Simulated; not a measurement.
**Ta4N5: geometry relaxation (part 3 of 3)**

The same run, continued: Ta4N5 (slab, 9 atoms in the cell); DFT r2SCAN, scalar-relativistic, plane waves, PAW, no spin polarisation; cutoff 500 eV, 10×8×1 k-mesh, Gaussian smearing of 0.1 eV. The structure derives from an entry of the Crystallography Open Database. The input holds or restrains some coordinates. It belongs to a series of runs on one base structure; here: N put at a top N site.

Geometry of the input (Å; fractional positions):
```
2.9362  0.0000  0.0000
-1.4681  3.8454  0.0000
0.0000  0.0000  25.0404
Ta 0.4322  0.8644  0.3395
N  0.7186  0.4373  0.3521
Ta 0.1508  0.3017  0.4156
N  0.4373  0.8745  0.4283
Ta 0.8708  0.7420  0.4924
N  0.1563  0.3132  0.5048
Ta 0.5806  0.1606  0.5672
N  0.8929  0.7857  0.5777
N  0.8929  0.7857  0.6344
```

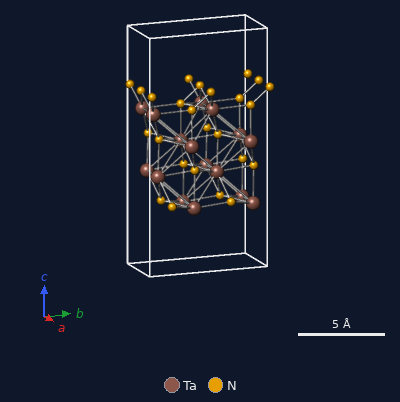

*The geometry at step 10 of the log (ball-and-stick view of the 2 × 2 repeat of the cell, with the vacuum cut short, seen slightly off an axis).*

### Remarks

Warnings of the run: the exchange-correlation potential is rough where the density is thin. Spin–orbit coupling is left out, which matters for Ta. The cell holds an odd number of electrons but the run has no spin polarisation.

Timing: the r2SCAN relaxation behind this (9 atoms in its input) took 15 min (wall time) on 2 threads of Arm Neoverse V1, with a peak memory of 1.5 GiB. The command was `dft run input.yaml --threads 2 --pin off --max-ram 5120MiB --backend cpu --events-out ev --progress --plain --runs-dir out`. The host was shared with other jobs. The program was a development build.
